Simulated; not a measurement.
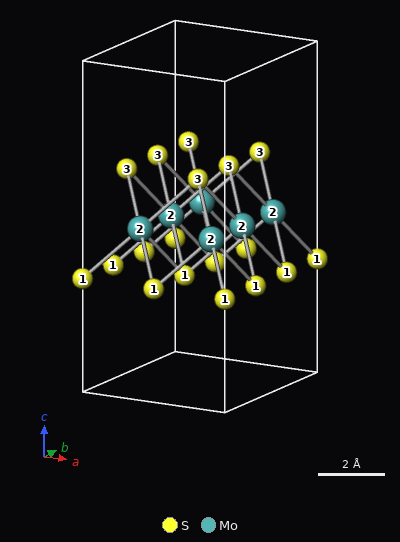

**Figure 1.** The starting structure (ball-and-stick view of the 2 × 3 repeat of the cell, with the vacuum cut short, seen slightly off an axis; atoms are numbered from 1 in the order of the input). An atom can appear more than once, as a periodic image. Near neighbours in the periodic cell (some may lie outside the picture): S has 3 Mo at 2.45 Å; Mo has 6 S at 2.45 Å.

**Run report: MoS2, geometry relaxation**

The run: geometry relaxation of MoS2 (slab, 3 atoms in the cell). Method and program: DFT PBE+D3(BJ), scalar-relativistic, plane waves, PAW, no spin polarisation.

The structure derives from an entry of the Crystallography Open Database. It belongs to a series of runs on one base structure; here: biaxial strain +0.020, atoms relaxed. Figures and captions count atoms from 1; the log counts them from 0 in places.

**What the program printed**
```
Warning: output.stress: scf.convergence.dr2_threshold = 1e-7 eV (the SCF's general default) is looser than the 3e-10 eV advised for a printed stress (1e-10 eV for each atom of the cell: 3). What an SCF threshold leaves in a stress goes as its square root, and in the free energy as the threshold itself, and one threshold admits the most on a small cell: of the crystals measured, under no hybrid functional and no lock of the moments, on runs that ended without the residual-converged pass, on stresses that held no estimate of that error, the worst erred by over 100 MPa in a component at 1e-7 eV an atom and by under 5 at 1e-10. Every solve of this run answers to scf.convergence.dr2_threshold, and the tensor of one is reported: a single SCF on the reported geometry and on this run's grids (its basis.xc_grid and basis.ecutrho_ratio typed), with scf.convergence.dr2_threshold at 3e-10 eV or tighter, prints it and tightens no other solve. Else set scf.convergence.dr2_threshold to 3e-10 eV or tighter. The threshold is an SCF's pass mark: one that does not reach it within its budget of iterations ends unconverged, or closes short of it on a stop that the run arms, and scf.convergence.dr2_threshold's page says what that costs each kind of run
Engine: dft, x86_64-unknown-linux-gnu
Pseudopotentials: kind: paw
Pseudopotential: S, paw, valence charge 6, recommended cutoff 420 eV (normal), S.paw
Pseudopotential: Mo, paw, valence charge 14, recommended cutoff 420 eV (normal), Mo.paw
Functional definition: PBE
  parameter kappa = 0.804
  parameter beta = 0.06672455060314922
  exchange = pbe_x(kappa = kappa, mu = beta*pi^2/3)
  correlation = pbe_c(beta = beta)
Crystal: 3 atoms, lattice volume = 287.141 Å³
Basis set: ecut = 420 eV, 5677 PW (Γ), exchange–correlation on 48×48×450 points (8 copies of the dense FFT grid, shifted against one another)
Bands: 17, of which v1, the nominal top of the filled ones, is band 13 counted from 1 (12 counted from 0)
Symmetry: 12 space group operations
Space group: P-3m1 (ITA 164), of the structure as read, at distance tolerance 6.6e-5 Å
k-points: 37 of 324
Non-local potential: S, projectors of the file, l = 0: 2, l = 1: 2, l = 2: 2
Non-local potential: Mo, projectors of the file, l = 0: 3, l = 1: 2, l = 2: 2, l = 3: 1
PAW form: soft (Blöchl's): semilocal exchange-correlation on the pseudo side does not see the compensation charge
PAW one-centre angular grid: S, 110 points (default); XC on 64 Gauss nodes
PAW one-centre angular grid: Mo, 590 points (default); XC on 64 Gauss nodes
Initial density: superposition of atomic densities (neutral atoms: chi_scale 0, normalization atom), corrected by the library's trained network
Initial wavefunctions: pseudopotential atomic-orbital guess
Functional: x = pbe(κ = 0.804, μ = 0.2195149727645171), c = pbe(β = 0.06672455060314922)
SCF iter   1: F=—  HF=-6762.896307 eV  |F-HF|=—  |Δ(HF+E_count)|=         —  Δρ=2.34e-3  dr2=2.07e-2  ethr=1.77e-3  ⟨swp⟩=13.2  Hψ=5962  notcnv=0
preconditioner: auto → LDOS  [metal: Δε(μ)=0.045 eV  Ē_g=7.673 eV  σ=0.100 eV  W_gap=0.25  n_scr=18 (ndim 8)  ℏωp=9.3 eV  f_vac=0.779  D(μ)=1.38/eV (n_scr^D=8)  β→1.0]
SCF iter   2: F=—  HF=-6762.895981 eV  |F-HF|=—  |Δ(HF+E_count)|=   3.26e-4  Δρ=8.35e-4  dr2=3.05e-3  ethr=7.95e-5  ⟨swp⟩=3.5  Hψ=1819  notcnv=0
SCF iter   3: F=—  HF=-6762.895365 eV  |F-HF|=—  |Δ(HF+E_count)|=   6.16e-4  Δρ=1.72e-4  dr2=1.58e-4  ethr=1.17e-5  ⟨swp⟩=3.6  Hψ=1420  notcnv=0
SCF iter   4: F=—  HF=-6762.895189 eV  |F-HF|=—  |Δ(HF+E_count)|=   1.76e-4  Δρ=4.41e-5  dr2=4.49e-6  ethr=6.07e-7  ⟨swp⟩=3.2  Hψ=1347  notcnv=0
iter 5 did not close the SCF: its close was put off for the readings that it lacked (scf_convergence_deferred on its scf_iter line)
SCF iter   5: F=-6762.895192 eV  HF=-6762.895192 eV  |F-HF|=5.91e-8  |Δ(HF+E_count)|=   2.49e-6  Δρ=1.21e-5  dr2=6.06e-7  ethr=1.73e-8  ⟨swp⟩=3.5  Hψ=1470  notcnv=0
SCF iter   6: F=-6762.895192 eV  HF=-6762.895192 eV  |F-HF|=1.29e-7  |Δ(HF+E_count)|=   2.41e-7  Δρ=3.10e-6  dr2=1.55e-8  ethr=2.33e-9  ⟨swp⟩=17.8  Hψ=8008  notcnv=0
SCF 1 converged in 6 iterations: F = -6762.895192 eV  dr2 = 1.55e-8
  greatest PAW one-centre occupation: 0.998 electrons in one spin orbital (limit 2), on the Mo atom at site 1 (counted from 0), in its partial waves of l = 0
relax step   1: F+E_penalty+E_count = -6762.89519233 eV  Δ(F+E_penalty+E_count) = +0.000e0 eV  max|allowed force component| = 4.944e-1 eV/Å  Δτ_max = 0.0000 Å  (6 SCF iters, dr2 threshold 2.50e-6 eV, accepted)
Initial density: handed on by an earlier stage of this run
Initial wavefunctions: those handed on with the density
iter 1 solved again at ethr=3.61e-5 eV; its pass at ethr=3.10e-3 eV (dr2=9.39e-3 eV) is discarded
SCF iter   1: F=—  HF=-6762.912539 eV  |F-HF|=—  |Δ(HF+E_count)|=         —  Δρ=1.45e-3  dr2=1.04e-2  ethr=3.61e-5  ⟨swp⟩=2.9  Hψ=3044  notcnv=0
preconditioner: auto → LDOS  [insulator: Δε(μ)=0.145 eV  Ē_g=7.811 eV  σ=0.100 eV  W_gap=0.68  n_scr=18 (ndim 8)  ℏωp=9.3 eV  f_vac=0.783  D(μ)=1.11/eV (n_scr^D=8)  ε∞_Penn≈2.4  β→1.0]
SCF iter   2: F=—  HF=-6762.911623 eV  |F-HF|=—  |Δ(HF+E_count)|=   9.16e-4  Δρ=8.00e-4  dr2=5.44e-3  ethr=3.61e-5  ⟨swp⟩=2.3  Hψ=974  notcnv=0
SCF iter   3: F=—  HF=-6762.910939 eV  |F-HF|=—  |Δ(HF+E_count)|=   6.84e-4  Δρ=1.32e-4  dr2=1.42e-4  ethr=2.09e-5  ⟨swp⟩=2.7  Hψ=965  notcnv=0
SCF iter   4: F=-6762.910936 eV  HF=-6762.910940 eV  |F-HF|=4.00e-6  |Δ(HF+E_count)|=   1.25e-6  Δρ=3.93e-5  dr2=5.94e-6  ethr=5.88e-8  ⟨swp⟩=20.9  Hψ=9500  notcnv=0
SCF 2 converged in 4 iterations: F = -6762.910936 eV  dr2 = 5.94e-6
relax step   2: F+E_penalty+E_count = -6762.91093635 eV  Δ(F+E_penalty+E_count) = -1.574e-2 eV  max|allowed force component| = 1.606e-1 eV/Å  Δτ_max = 0.0453 Å  (4 SCF iters, dr2 threshold 1.53e-5 eV, accepted)
SCF iter   1: F=—  HF=-6762.912924 eV  |F-HF|=—  |Δ(HF+E_count)|=         —  Δρ=3.24e-4  dr2=5.49e-4  ethr=2.19e-5  ⟨swp⟩=2.8  Hψ=1897  notcnv=0
preconditioner: auto → LDOS  [insulator: Δε(μ)=0.123 eV  Ē_g=7.789 eV  σ=0.100 eV  W_gap=0.60  n_scr=18 (ndim 8)  ℏωp=9.3 eV  f_vac=0.781  D(μ)=1.13/eV (n_scr^D=8)  ε∞_Penn≈2.4  β→1.0]
SCF iter   2: F=—  HF=-6762.912670 eV  |F-HF|=—  |Δ(HF+E_count)|=   2.53e-4  Δρ=1.79e-4  dr2=2.70e-4  ethr=2.11e-6  ⟨swp⟩=3.4  Hψ=1575  notcnv=0
SCF iter   3: F=—  HF=-6762.912644 eV  |F-HF|=—  |Δ(HF+E_count)|=   2.60e-5  Δρ=2.80e-5  dr2=5.56e-6  ethr=1.04e-6  ⟨swp⟩=2.3  Hψ=833  notcnv=0
iter 4 did not close the SCF: its close was put off until two iterations running show no level that it waits for move by more than its bar (scf_convergence_deferred on its scf_iter line)
SCF iter   4: F=-6762.912645 eV  HF=-6762.912645 eV  |F-HF|=1.72e-7  |Δ(HF+E_count)|=   6.10e-7  Δρ=7.82e-6  dr2=2.83e-7  ethr=6.20e-9  ⟨swp⟩=22.7  Hψ=8446  notcnv=0
SCF iter   5: F=-6762.912645 eV  HF=-6762.912645 eV  |F-HF|=1.61e-8  |Δ(HF+E_count)|=   6.99e-9  Δρ=1.05e-6  dr2=2.25e-9  ethr=1.09e-9  ⟨swp⟩=11.8  Hψ=6142  notcnv=0
SCF 3 converged in 5 iterations: F = -6762.912645 eV  dr2 = 2.25e-9
relax step   3: F+E_penalty+E_count = -6762.91264490 eV  Δ(F+E_penalty+E_count) = -1.709e-3 eV  max|allowed force component| = 1.447e-4 eV/Å  Δτ_max = 0.0106 Å  (5 SCF iters, dr2 threshold 1.61e-6 eV, accepted)
iter 1 solved again at ethr=8.41e-12 eV; its pass at ethr=3.10e-3 eV (dr2=2.19e-9 eV) is discarded
SCF iter   1: F=—  HF=-6762.912729 eV  |F-HF|=—  |Δ(HF+E_count)|=         —  Δρ=1.03e-6  dr2=2.18e-9  ethr=8.41e-12  ⟨swp⟩=2.5  Hψ=2483  notcnv=0
preconditioner: auto → LDOS  [insulator: Δε(μ)=0.121 eV  Ē_g=7.786 eV  σ=0.100 eV  W_gap=0.60  n_scr=18 (ndim 8)  ℏωp=9.3 eV  f_vac=0.781  D(μ)=1.15/eV (n_scr^D=8)  ε∞_Penn≈2.4  β→1.0]
SCF iter   2: F=-6762.912645 eV  HF=-6762.912645 eV  |F-HF|=8.19e-11  |Δ(HF+E_count)|=   8.42e-5  Δρ=7.76e-7  dr2=1.84e-9  ethr=8.38e-12  ⟨swp⟩=13.8  Hψ=5954  notcnv=0
SCF 4 converged in 2 iterations: F = -6762.912645 eV  dr2 = 1.84e-9
relax step   4: F+E_penalty+E_count = -6762.91264490 eV  Δ(F+E_penalty+E_count) = +3.638e-12 eV  max|allowed force component| = 1.673e-4 eV/Å  Δτ_max = 0.0000 Å  (2 SCF iters, accepted)
```

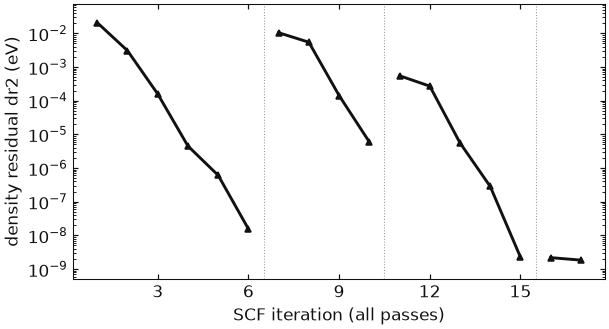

**Figure 2.** Convergence of the self-consistent field: density residual dr2 against the SCF iteration. The dotted lines part the SCF passes of the relaxation: geometry steps, rejected trials and re-solves on a re-selected basis. The passes take 6, 4, 5 and 2 iterations.

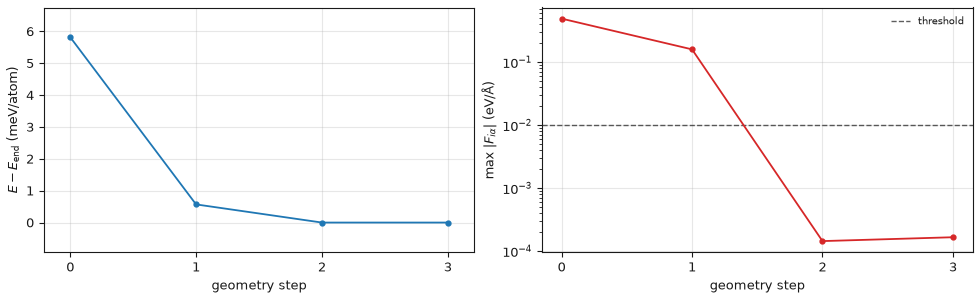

**Figure 3.** Progress of the relaxation, step by step (the first geometry is step 0 here and step 1 in the log).

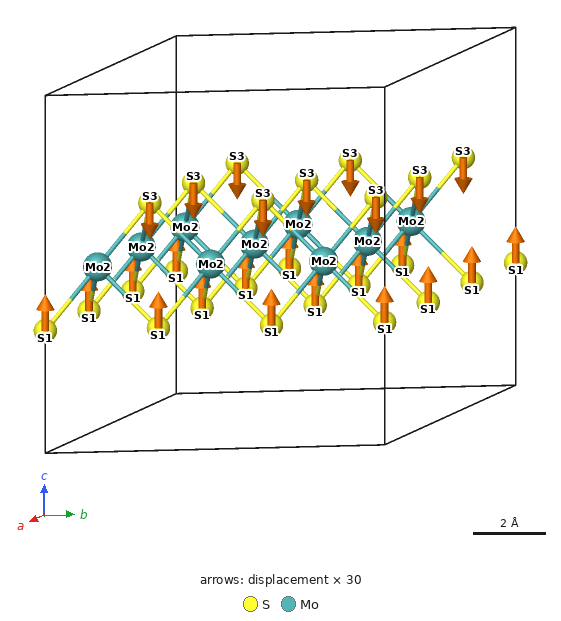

**Figure 4.** The starting structure with the displacements as orange arrows, magnified 30 times (ball-and-stick view of the 3 × 3 repeat of the cell, with the vacuum cut short, seen slightly off an axis). The largest moves, 0.035 Å, are those of S1 and S3. Mo stays in place. The cell stays as it was. Among the contacts that change: Mo2–S3 2.449 → 2.426 Å. Over 3 geometry steps the energy falls by 5.8 meV per atom. The largest force component goes from 0.49 to 0.00017 eV/Å. (Atoms are counted from 1 in the order of the input.)

```
NSCF: frozen V_eff on 25 k-points
SCF converged after 2 iterations
Free energy (F): -6762.912645 eV
Harris-Foulkes:  -6762.912645 eV  (|F-HF|=8.19e-11)
Internal energy: -6762.906917 eV  (E = F + TS)
E sigma→0 (E₀):  -6762.909781 eV
Entropy (-TS):   -0.005728 eV (-1.909 meV/atom)
Fermi energy:    -5.088591 eV
--- Per-component energies (eV) ---
  E_band       = -576.511224
  E_kinetic    = 654.275476
  E_local      = -47822.579430  (includes V_loc(G=0)·N_el)
  E_nonlocal   = 199.342459
  E_hartree    = 23474.688164
  E_xc         = -377.495407
  E_vxc        = -403.617351  (∫ρ·V_xc dr)
  E_paw        = -4401.507772  (= ΣΔE_a)
  E_vpaw       = -153.311746  (= ΣTr[D̂ρ^β])
  E_aug_tail   = 0.000046  (compensation charges beyond the density's cutoff)
  E_ewald      = 21511.300684
  E_disp       = -0.931137  (pairwise vdW)
  E_smearing   = -0.005728  (= −TS)
  E_closure    = -0.000000  (closes the sum)
  Σ components = -6762.912645   (vs F -6762.912645, Δ=0.00e0)
--- Forces (eV/Å), atoms counted from 1 ---
  atom   1  S     -0.00000000     0.00000000    -0.00016733
  atom   2  Mo     0.00000000    -0.00000000     0.00000000
  atom   3  S      0.00000000    -0.00000000     0.00016733
  max |Σ_I F_I| component: 4.63e-18 eV/Å
--- 2D stress c σ (N/m, compression-positive) ---
       -1.574099      -0.000000       0.000000
       -0.000000      -1.574099      -0.000000
        0.000000       0.000000       0.000000
  P = ½ c Tr σ = -1.5741 N/m
--- Band table (eV; the first three rows and the last of 37) ---
  k-point 0: bands = ["-66.9468", "-40.9782", "-40.9263", "-40.9263", "-19.9127", "-18.7534", "-11.4429", "-9.0206", "-9.0206", "-8.0289", "-6.0588", "-6.0588", "-5.9727", "-5.3747", "-5.3747", "-1.9168", "-1.9168"]
  k-point 1: bands = ["-66.9458", "-40.9761", "-40.9371", "-40.9288", "-19.8649", "-18.7389", "-11.3813", "-9.2324", "-8.9925", "-7.8504", "-6.3910", "-6.2759", "-6.0035", "-5.2165", "-5.1640", "-2.0927", "-1.9453"]
  k-point 2: bands = ["-66.9428", "-40.9704", "-40.9678", "-40.9359", "-19.7248", "-18.6964", "-11.2023", "-9.6239", "-8.9196", "-7.6073", "-7.0608", "-6.6264", "-6.0553", "-5.0025", "-4.8339", "-2.4637", "-2.0055"]
  k-point 36: bands = ["-66.9075", "-41.1695", "-41.1695", "-40.8989", "-17.8552", "-17.8552", "-10.6918", "-10.6918", "-10.4672", "-8.9808", "-8.9808", "-8.7983", "-4.6170", "-4.6170", "-4.3730", "-1.9251", "-1.9251"]
--- Relaxed structure (4 steps of the walk, 4 accepted, 0 SCFs on fresh bases) ---
  F+E_penalty+E_count = -6762.91264490 eV   max|allowed force component| = 1.673e-4 eV/Å
  cell:  # Å, volume = 287.1410 Å³
    - [3.198396195193827, 0.0, 0.0]
    - [-1.5991980975969136, 2.769892356405346, 0.0]
    - [0.0, 0.0, 32.4115723039]
  atoms:
    - { symbol: S, position: [8.037735004563065e-19, -4.847845991432758e-34, 0.45144910486163625] }
    - { symbol: Mo, position: [0.6666666666666666, 0.33333333333333337, 0.5] }
    - { symbol: S, position: [0.33333333333333337, 0.6666666666666667, 0.5485508951383637] }
```

**Trajectory as extended XYZ (Å, eV, eV/Å), 4 frames, from step=1 to step=4**
```
3
Lattice="3.1984 0.0000 0.0000 -1.5992 2.7699 0.0000 0.0000 0.0000 32.4116" Properties=species:S:1:pos:R:3:forces:R:3 step=1 energy=-6762.89519
S     0.0000    0.0000   14.5974    0.0000   0.0000   0.4944
Mo    1.5992    0.9233   16.2058    0.0000   0.0000   0.0000
S     0.0000    1.8466   17.8141    0.0000   0.0000  -0.4944
3
Lattice="3.1984 0.0000 0.0000 -1.5992 2.7699 0.0000 0.0000 0.0000 32.4116" Properties=species:S:1:pos:R:3:forces:R:3 step=2 energy=-6762.91094
S     0.0000    0.0000   14.6428    0.0000   0.0000  -0.1606
Mo    1.5992    0.9233   16.2058    0.0000   0.0000   0.0000
S     0.0000    1.8466   17.7688    0.0000   0.0000   0.1606
3
Lattice="3.1984 0.0000 0.0000 -1.5992 2.7699 0.0000 0.0000 0.0000 32.4116" Properties=species:S:1:pos:R:3:forces:R:3 step=3 energy=-6762.91265
S     0.0000    0.0000   14.6322    0.0000   0.0000  -0.0001
Mo    1.5992    0.9233   16.2058    0.0000   0.0000   0.0000
S     0.0000    1.8466   17.7794    0.0000   0.0000   0.0001
3
Lattice="3.1984 0.0000 0.0000 -1.5992 2.7699 0.0000 0.0000 0.0000 32.4116" Properties=species:S:1:pos:R:3:forces:R:3 step=4 energy=-6762.91265
S     0.0000    0.0000   14.6322    0.0000   0.0000  -0.0002
Mo    1.5992    0.9233   16.2058    0.0000   0.0000   0.0000
S     0.0000    1.8466   17.7794    0.0000   0.0000   0.0002
```

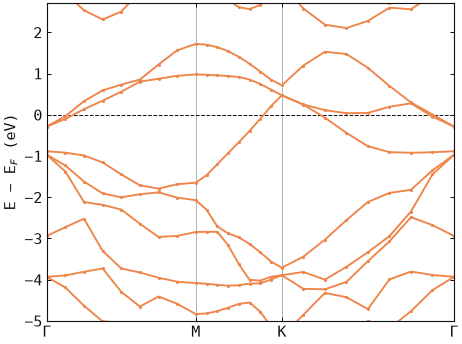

**Figure 5.** Band structure along Γ–M–K–Γ, with energies from the Fermi level. Bands cross the Fermi level: a metal at this level of theory.

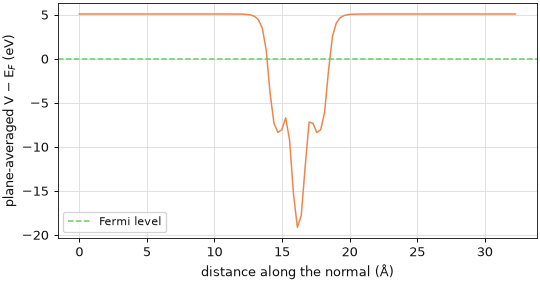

**Figure 6.** Plane average of the electrostatic potential energy of an electron across the cell, from the Fermi level. The vacuum level lies 5.09 eV above the Fermi level.

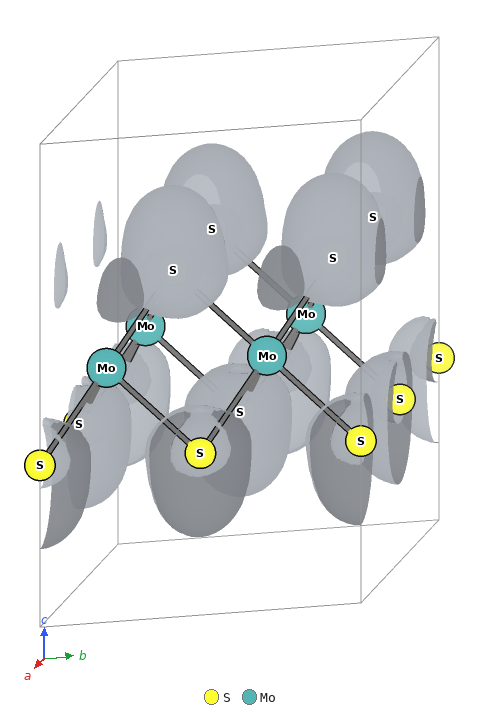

**Figure 7.** Isosurface of the ELF at 0.75 (grey), seen slightly off an axis. Core shells and regions of very low density are left out. Sticks mark near contacts. Along the contacts the grid gives the following. Mo–S (2.43 Å): the ELF is about 0.40 at the midpoint. The fields are those of the smooth PAW valence density.

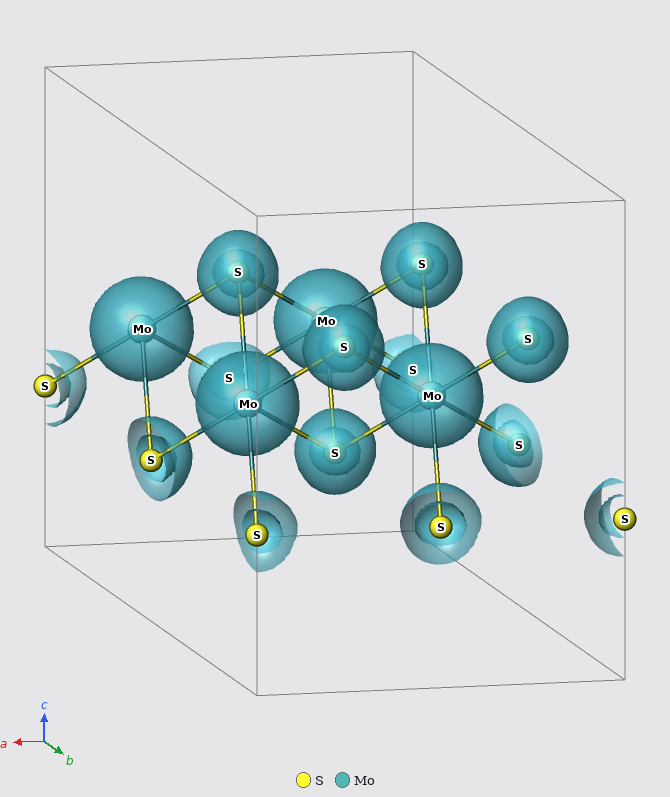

**Figure 8.** Isosurface of the valence pseudo-density at 1 e/Å³ (cyan), seen at an oblique angle. Sticks mark near contacts. At this value the density breaks into separate islands; it holds about 45 % of the electrons treated as valence (semicore included). It is pinched off along the Mo–S (2.43 Å) contacts. On the grid the lowest density along these lines, outside the cores, is 0.55 e/Å³ (Mo–S, 2.43 Å).

This output came from the following input.

**Input**
```yaml
crystal:
  lattice:
    - [3.1983961952, 0.0, 0.0]
    - [-1.5991980976, 2.7698923564, 0.0]
    - [0.0, 0.0, 32.4115723039]
  atoms:
    - { symbol: S, position: [0.0, 0.0, 0.4503774699] }
    - { symbol: Mo, position: [0.6666666667, 0.3333333333, 0.5] }
    - { symbol: S, position: [0.3333333333, 0.6666666667, 0.5496225301] }
  periodic: [true, true, false]
basis:
  ecutwfc: 420
kpoints:
  mp_grid: { grid: [18, 18, 1] }
  band_path:
    path:
      - [0, 0, 0]
      - [0.5, 0, 0]
      - [0.3333333333333, 0.3333333333333, 0]
      - [0, 0, 0]
    npoints: 8
hamiltonian:
  xc: pbe
  dispersion: d3bj
scf:
  occupations: { method: gaussian, width: 0.1 }
output:
  forces: true
  stress: true
  eigenvalues: true
  write_density: true
  write_potential: true
  elf: true
  volumetric_format: npy
relax:
  adjacent_minimum: "off"
  f_tol: 0.01
  max_steps: 40
```

Launch command:
```bash
dft run input.yaml --threads 2 --pin off --max-ram 5120MiB --backend cpu --events-out ev --progress --plain --runs-dir out
```

**Summary**

```json
{"quantity": "outcome", "value": "converged"}
{"quantity": "electrons treated", "value": "26"}
{"quantity": "free energy", "value": "−6762.9126 eV"}
{"quantity": "work function, top face", "value": "5.09 eV"}
{"quantity": "work function, bottom face", "value": "5.09 eV"}
{"quantity": "Fermi energy", "value": "−5.089 eV"}
{"quantity": "gap on the k-point mesh", "value": "none (metallic)"}
{"quantity": "final volume", "value": "287.14 Å³"}
{"quantity": "work function (upper face)", "value": "5.09 eV"}
{"quantity": "largest force (length of the vector) at the end", "value": "under 0.001 eV/Å"}
{"quantity": "hardware", "value": "2 threads of AMD EPYC (Zen 3), 32 GiB of memory available, shared host"}
{"quantity": "wall time", "value": "22 s (CPU time 43 s)"}
{"quantity": "peak memory", "value": "0.63 GiB"}
```

**Remarks**

Warnings of the run: the SCF threshold is looser than advised for the printed stress.
